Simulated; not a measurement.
**Density-of-states calculation of MoP (part 2 of 2)**

Continued. System: MoP (2 atoms in the cell). Method: DFT LC-wPBE, scalar-relativistic, plane waves, PAW, no spin polarisation; cutoff 420 eV, 6×6×6 k-mesh, Gaussian smearing of 0.05 eV. The structure derives from an entry of the Crystallography Open Database.

Geometry of the input (Å; fractional positions):
```
3.2230  0.0000  0.0000
-1.6115  2.7912  0.0000
0.0000  0.0000  3.1910
Mo 0.0000  0.0000  0.0000
P  0.3333  0.6667  0.5000
```

Log, continued
```
SCF iter   1: F=—  HF=-5711.728059 eV  |F-HF|=—  |Δ(HF+E_count)|=         —  Δρ=5.16e-4  dr2=1.83e-4  ethr=3.53e-5  ⟨swp⟩=2.0  Hψ=1064  notcnv=0
preconditioner: auto → none  [insulator: Δε(μ)=1.331 eV  Ē_g=20.674 eV  σ=0.050 eV  W_gap=1.00  n_scr=8 (ndim 8)  ℏωp=23.0 eV  f_vac=0.000  D(μ)=0.00/eV (n_scr^D=0)]
SCF iter   2: F=-5711.728426 eV  HF=-5711.728430 eV  |F-HF|=3.15e-6  |Δ(HF+E_count)|=   3.71e-4  Δρ=2.59e-4  dr2=4.36e-5  ethr=1.55e-7  ⟨swp⟩=3.0  Hψ=863  notcnv=0
SCF 5 stopped early in 2 iterations: F = -5711.728426 eV  dr2 = 4.36e-5
hybrid outer 4: dexx = +5.705e-4 eV, tail = 1.51e-3 eV, Δε = 4.37e-2 eV (about 2.92e-2 eV left of the loop's levels)
Exchange kernel: α = 0.0000 at short range, 1.0000 at long range (ω = 0.7559 Å⁻¹), several ranges, Wigner–Seitz truncation, v(0) = 11541.9907 eV·Å³, q-mesh 6×6×6, nearest image of the exchange supercell L = 19.15 Å, pair-density grid 18×18×18, without the augmentation charges, whose exchange is taken in its separable form by FFT convolution over the k-point mesh (sized by the pseudopotential files, none under that of scf.exx.ecutfock_ratio: 2, 20×20×24 at the most), smooth part of the exact exchange by density-matrix convolution
Frozen-core exchange: fock
SCF iter   1: F=—  HF=-5711.726527 eV  |F-HF|=—  |Δ(HF+E_count)|=         —  Δρ=1.85e-4  dr2=2.03e-4  ethr=2.34e-6  ⟨swp⟩=2.4  Hψ=1074  notcnv=0
preconditioner: auto → none  [insulator: Δε(μ)=1.319 eV  Ē_g=20.673 eV  σ=0.050 eV  W_gap=1.00  n_scr=8 (ndim 8)  ℏωp=23.0 eV  f_vac=0.000  D(μ)=0.00/eV (n_scr^D=0)]
SCF iter   2: F=—  HF=-5711.728519 eV  |F-HF|=—  |Δ(HF+E_count)|=   1.99e-3  Δρ=6.80e-5  dr2=6.75e-6  ethr=3.42e-8  ⟨swp⟩=3.0  Hψ=1047  notcnv=0
SCF iter   3: F=—  HF=-5711.728544 eV  |F-HF|=—  |Δ(HF+E_count)|=   2.44e-5  Δρ=5.34e-5  dr2=1.32e-6  ethr=4.70e-9  ⟨swp⟩=3.1  Hψ=930  notcnv=0  defer=1
SCF iter   4: F=—  HF=-5711.728543 eV  |F-HF|=—  |Δ(HF+E_count)|=   2.17e-7  Δρ=1.55e-5  dr2=7.08e-7  ethr=3.13e-9  ⟨swp⟩=2.2  Hψ=811  notcnv=0
Mixer restart at iter 4: flushing history
SCF iter   5: F=—  HF=-5711.728545 eV  |F-HF|=—  |Δ(HF+E_count)|=   1.94e-6  Δρ=1.52e-5  dr2=1.74e-7  ethr=1.66e-10  ⟨swp⟩=3.3  Hψ=1269  notcnv=0  defer=3
SCF iter   6: F=—  HF=-5711.728546 eV  |F-HF|=—  |Δ(HF+E_count)|=   3.19e-7  Δρ=9.25e-6  dr2=7.48e-8  ethr=1.20e-10  ⟨swp⟩=2.8  Hψ=843  notcnv=0  defer=3
SCF iter   7: F=-5711.728546 eV  HF=-5711.728546 eV  |F-HF|=5.49e-9  |Δ(HF+E_count)|=   1.72e-7  Δρ=3.63e-6  dr2=7.71e-9  ethr=4.21e-11  ⟨swp⟩=3.2  Hψ=1114  notcnv=0  defer=3
SCF 6 converged in 7 iterations: F = -5711.728546 eV  dr2 = 7.71e-9
  Residual-converged pass: ⟨swp⟩=2.5  Hψ=793  notcnv=0  max |occ|·‖R‖ = 2.4e-6 eV (tolerance 2.4e-6 eV)  dr2=7.73e-9  dr2_onsite=2.35e-10  max |Δocc| = 1.2e-87
hybrid outer 5: dexx = +6.032e-5 eV, tail = 4.07e-6 eV, Δε = 1.46e-2 eV (about 4.98e-3 eV left of the loop's levels)
Exchange kernel: α = 0.0000 at short range, 1.0000 at long range (ω = 0.7559 Å⁻¹), several ranges, Wigner–Seitz truncation, v(0) = 11541.9907 eV·Å³, q-mesh 6×6×6, nearest image of the exchange supercell L = 19.15 Å, pair-density grid 18×18×18, without the augmentation charges, whose exchange is taken in its separable form by FFT convolution over the k-point mesh (sized by the pseudopotential files, none under that of scf.exx.ecutfock_ratio: 2, 20×20×24 at the most), smooth part of the exact exchange by density-matrix convolution
Frozen-core exchange: fock
SCF iter   1: F=—  HF=-5711.728546 eV  |F-HF|=—  |Δ(HF+E_count)|=         —  Δρ=5.12e-6  dr2=1.25e-8  ethr=1.26e-9  ⟨swp⟩=4.0  Hψ=1343  notcnv=0
preconditioner: auto → none  [insulator: Δε(μ)=1.315 eV  Ē_g=20.676 eV  σ=0.050 eV  W_gap=1.00  n_scr=8 (ndim 8)  ℏωp=23.0 eV  f_vac=0.000  D(μ)=0.00/eV (n_scr^D=0)]
SCF iter   2: F=-5711.728546 eV  HF=-5711.728546 eV  |F-HF|=4.67e-10  |Δ(HF+E_count)|=   3.41e-9  Δρ=1.49e-6  dr2=1.26e-9  ethr=6.24e-11  ⟨swp⟩=3.0  Hψ=872  notcnv=0  defer=1
SCF 7 converged in 2 iterations: F = -5711.728546 eV  dr2 = 1.26e-9
  Residual-converged pass: ⟨swp⟩=3.0  Hψ=908  notcnv=0  max |occ|·‖R‖ = 2.4e-6 eV (tolerance 2.4e-6 eV)  dr2=1.27e-9  dr2_onsite=5.37e-11  max |Δocc| = 1.7e-86
hybrid outer 6: dexx = +2.958e-9 eV, tail = 2.71e-9 eV, Δε = 2.02e-4 eV (about 9.61e-5 eV left of the loop's levels), ΔF = 5.55e-17 eV/Å (tail 2.45e-17)
Exchange kernel: α = 0.0000 at short range, 1.0000 at long range (ω = 0.7559 Å⁻¹), several ranges, Wigner–Seitz truncation, v(0) = 11541.9907 eV·Å³, q-mesh 6×6×6, nearest image of the exchange supercell L = 19.15 Å, pair-density grid 18×18×18, without the augmentation charges, whose exchange is taken in its separable form by FFT convolution over the k-point mesh (sized by the pseudopotential files, none under that of scf.exx.ecutfock_ratio: 2, 20×20×24 at the most), smooth part of the exact exchange by density-matrix convolution
Frozen-core exchange: fock
iter 1 solved again at ethr=2.54e-6 eV; its pass at ethr=1.00e-1 eV (dr2=4.83e-4 eV) is discarded
SCF iter   1: F=—  HF=-5711.739362 eV  |F-HF|=—  |Δ(HF+E_count)|=         —  Δρ=1.66e-3  dr2=6.58e-4  ethr=2.54e-6  ⟨swp⟩=2.3  Hψ=1620  notcnv=0
preconditioner: auto → none  [insulator: Δε(μ)=1.943 eV  Ē_g=20.680 eV  σ=0.050 eV  W_gap=1.00  n_scr=8 (ndim 8)  ℏωp=23.0 eV  f_vac=0.000  D(μ)=0.00/eV (n_scr^D=0)]
SCF iter   2: F=—  HF=-5711.739175 eV  |F-HF|=—  |Δ(HF+E_count)|=   1.87e-4  Δρ=6.31e-4  dr2=2.10e-4  ethr=2.53e-6  ⟨swp⟩=2.2  Hψ=812  notcnv=0
SCF iter   3: F=—  HF=-5711.739548 eV  |F-HF|=—  |Δ(HF+E_count)|=   3.73e-4  Δρ=4.14e-4  dr2=5.73e-5  ethr=3.04e-7  ⟨swp⟩=2.4  Hψ=817  notcnv=0
SCF iter   4: F=—  HF=-5711.739635 eV  |F-HF|=—  |Δ(HF+E_count)|=   8.75e-5  Δρ=2.38e-4  dr2=1.90e-5  ethr=9.59e-8  ⟨swp⟩=2.6  Hψ=825  notcnv=0
iter 5 solved again at ethr=1.89e-9 eV; its pass at ethr=4.38e-8 eV (dr2=3.59e-7 eV) is discarded
SCF iter   5: F=—  HF=-5711.739664 eV  |F-HF|=—  |Δ(HF+E_count)|=   2.86e-5  Δρ=3.24e-5  dr2=1.07e-6  ethr=1.89e-9  ⟨swp⟩=2.2  Hψ=2107  notcnv=0  defer=1
SCF iter   6: F=-5711.739665 eV  HF=-5711.739665 eV  |F-HF|=4.93e-7  |Δ(HF+E_count)|=   9.32e-7  Δρ=3.37e-5  dr2=6.77e-7  ethr=1.89e-9  ⟨swp⟩=2.9  Hψ=847  notcnv=0  defer=1
SCF 8 stopped early in 6 iterations: F = -5711.739665 eV  dr2 = 6.77e-7
hybrid outer 1: dexx = +1.042e-3 eV, tail = 1.77e-6 eV
Exchange kernel: α = 0.0000 at short range, 1.0000 at long range (ω = 0.7559 Å⁻¹), several ranges, Wigner–Seitz truncation, v(0) = 11541.9907 eV·Å³, q-mesh 6×6×6, nearest image of the exchange supercell L = 19.15 Å, pair-density grid 18×18×18, without the augmentation charges, whose exchange is taken in its separable form by FFT convolution over the k-point mesh (sized by the pseudopotential files, none under that of scf.exx.ecutfock_ratio: 2, 20×20×24 at the most), smooth part of the exact exchange by density-matrix convolution
Frozen-core exchange: fock
SCF iter   1: F=—  HF=-5711.739671 eV  |F-HF|=—  |Δ(HF+E_count)|=         —  Δρ=3.27e-6  dr2=2.67e-8  ethr=4.65e-8  ⟨swp⟩=3.8  Hψ=1323  notcnv=0
preconditioner: auto → none  [insulator: Δε(μ)=2.025 eV  Ē_g=20.681 eV  σ=0.050 eV  W_gap=1.00  n_scr=8 (ndim 8)  ℏωp=23.0 eV  f_vac=0.000  D(μ)=0.00/eV (n_scr^D=0)]
SCF iter   2: F=—  HF=-5711.739671 eV  |F-HF|=—  |Δ(HF+E_count)|=   6.87e-8  Δρ=5.57e-6  dr2=1.78e-8  ethr=1.00e-11  ⟨swp⟩=3.6  Hψ=1117  notcnv=0  defer=2
SCF iter   3: F=-5711.739671 eV  HF=-5711.739671 eV  |F-HF|=3.80e-9  |Δ(HF+E_count)|=   9.80e-9  Δρ=3.33e-6  dr2=6.52e-9  ethr=1.00e-11  ⟨swp⟩=3.1  Hψ=1086  notcnv=0  defer=1
SCF 9 converged in 3 iterations: F = -5711.739671 eV  dr2 = 6.52e-9
  Residual-converged pass: ⟨swp⟩=2.0  Hψ=797  notcnv=0  max |occ|·‖R‖ = 2.2e-6 eV (tolerance 2.4e-6 eV)  dr2=6.52e-9  dr2_onsite=2.11e-10  max |Δocc| = 1.4e-188
```

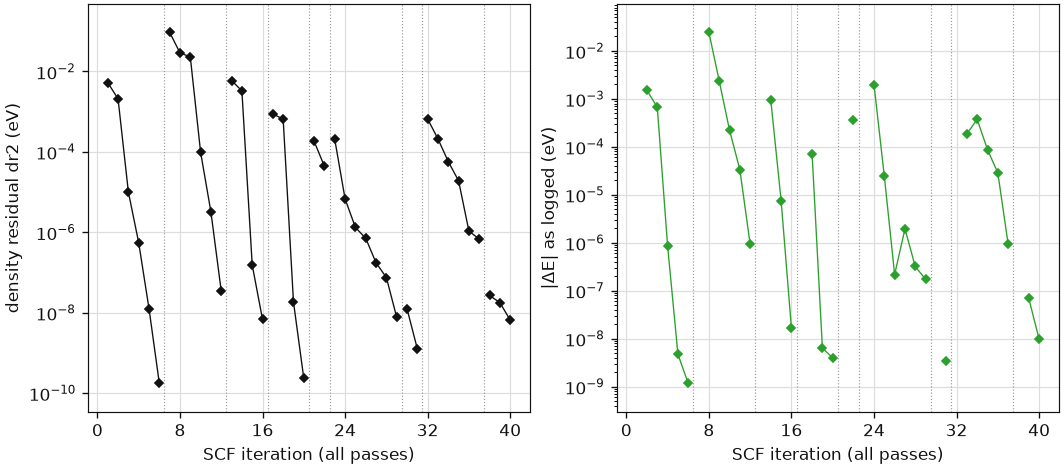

Fig. 1: Convergence of the self-consistent field: density residual dr2 and size of the energy change against the SCF iteration. The run starts with a semilocal functional; after that each stretch between dotted lines is one SCF of the hybrid functional between two exact rebuilds of the exchange operator by the outer loop. Early passes are stopped at a loose threshold. The 9 passes take 2 to 7 iterations each, 40 in all.

```
hybrid outer 2: dexx = +1.195e-7 eV, tail = 1.41e-8 eV, Δε = 1.15e-3 eV (about 1.75e-4 eV left of the loop's levels)
hybrid SCF converged: 2 outer / 9 inner (+0 warm-up), last move |dexx| = 1.19e-7 eV, tail = 1.41e-8 eV
Stability not checked: this state was not tested for a lower state beside it, because the functional holds exact exchange (a hybrid, or Hartree-Fock), whose exchange loop this test does not read (fock_operator; see scf.lower_state_search)
Free energy (F): -5711.739671 eV
Frozen-core exchange: fock
Harris-Foulkes:  -5711.739671 eV  (|F-HF|=3.80e-9)
Internal energy: -5711.739671 eV  (E = F + TS)
E sigma→0 (E₀):  -5711.739671 eV
Fermi energy:    17.091826 eV
--- Per-component energies (eV) ---
  E_band       = -155.776362
  E_kinetic    = 515.286999
  E_local      = -1015.994243  (includes V_loc(G=0)·N_el)
  E_nonlocal   = 172.869812
  E_hartree    = 351.900220
  E_xc         = -153.076248
  E_vxc        = -201.035632  (∫ρ·V_xc dr)
  E_exx        = -95.529980  (= α·E_x^exact, valence–valence)
  E_paw        = -3767.205950  (= ΣΔE_a)
  E_vpaw       = -139.645974  (= ΣTr[D̂ρ^β])
  E_aug_tail   = 0.000051  (compensation charges beyond the density's cutoff)
  E_ewald      = -1719.998868
  E_core_change = 0.008535  (= ΣΔE_core)
  E_smearing   = -0.000000  (= −TS)
  E_closure    = -0.000000  (closes the sum)
  Σ components = -5711.739671   (vs F -5711.739671, Δ=-9.09e-13)
--- Forces (eV/Å), atoms counted from 1 ---
  atom   1  Mo    -0.00000000     0.00000000    -0.00000000
  atom   2  P      0.00000000     0.00000000    -0.00000000
  max |Σ_I F_I| component: 1.50e-17 eV/Å
--- Stress (GPa, compression-positive) ---
      -14.047849       0.000000      -0.000000
        0.000000     -14.047849       0.000000
       -0.000000       0.000000     -12.747820
  P = ⅓ Tr σ = -13.6145 GPa (-136.145 kbar)
--- Band table (eV; the first three rows and the last of 28) ---
  k-point 0: bands = ["-50.6868", "-24.1199", "-23.9122", "-23.9122", "-2.9301", "9.8504", "10.1691", "10.1691", "14.7274", "15.5874", "15.5874", "24.1765", "24.1765", "25.5716", "29.9016", "29.9016", "30.0887", "34.8337", "34.8337"]
  k-point 1: bands = ["-50.6809", "-24.2236", "-23.9048", "-23.9048", "-2.3600", "8.6941", "10.4794", "10.4794", "14.3147", "14.3147", "15.7271", "24.9296", "24.9296", "25.9552", "29.5846", "29.5846", "31.7921", "36.3705", "36.3705"]
  k-point 2: bands = ["-50.6723", "-24.4383", "-23.8898", "-23.8898", "-0.8863", "6.0250", "11.0472", "11.0472", "12.8751", "12.8751", "19.8753", "23.7114", "23.7114", "26.9948", "31.8515", "32.3060", "32.3060", "35.2287", "37.4745"]
  k-point 27: bands = ["-50.6227", "-24.4603", "-24.2573", "-24.2558", "1.0313", "5.5998", "7.3547", "10.3421", "12.9861", "21.9465", "23.6414", "24.6933", "24.7125", "25.2846", "25.8188", "32.0316", "32.2376", "36.3881", "40.5666"]
--- Löwdin populations: 2 sites ---
  site symbol       q [e]
     0     Mo     13.9625
     1      P      4.8375
  spilling = 0.010529 (of n_electrons = 19.000000)
```

File populations.tsv
```
# site	symbol	l	j	q
# orbitals = lowdin
# n_electrons = 19.000000
# spilling = 0.010529
0	Mo	0_4S	-	1.953430
0	Mo	0_5S	-	0.516601
0	Mo	1_4P	-	5.984597
0	Mo	2_4D	-	5.507822
1	P	0_3S	-	1.312057
1	P	1_3P	-	3.525433
```

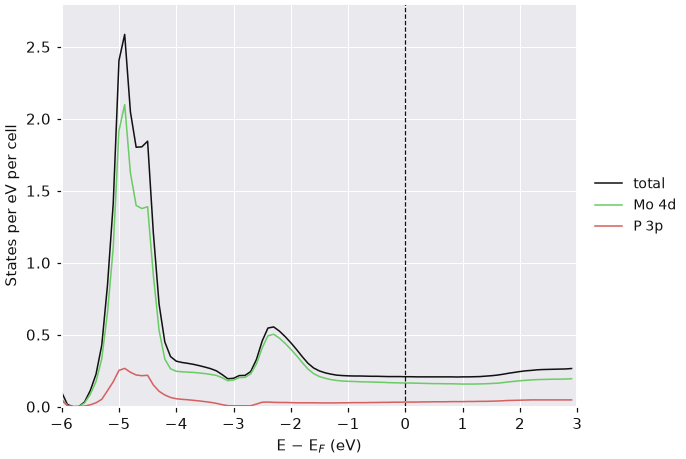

Fig. 2: Density of states (projected on Löwdin-orthogonalised atomic shells), with energies from the Fermi level. There are states at the Fermi level: a metal at this level of theory.

Summary

| quantity | value |
| --- | --- |
| outcome | converged |
| space group (tolerance 0.01 Å) | P-6m2 (187) |
| electrons treated | 19 |
| free energy | −5711.7397 eV |
| Fermi energy | 17.092 eV |
| gap on the k-point mesh | none (metallic) |
| pressure | −13.61 GPa |
| largest force (length of the vector) | under 0.001 eV/Å |
| wall time | 21 s (CPU time 72 s) |
| peak memory | 1.2 GiB |

Notes

Warnings of the run: the exchange loop's threshold is looser than advised for the stress; the SCF threshold is looser than advised for the printed stress. The cell is under a tension of 13.6 GPa at this level, so it is not at its volume of zero pressure.

Hardware: 4 threads of Arm Neoverse V2. The host was shared, and the program was a development build.
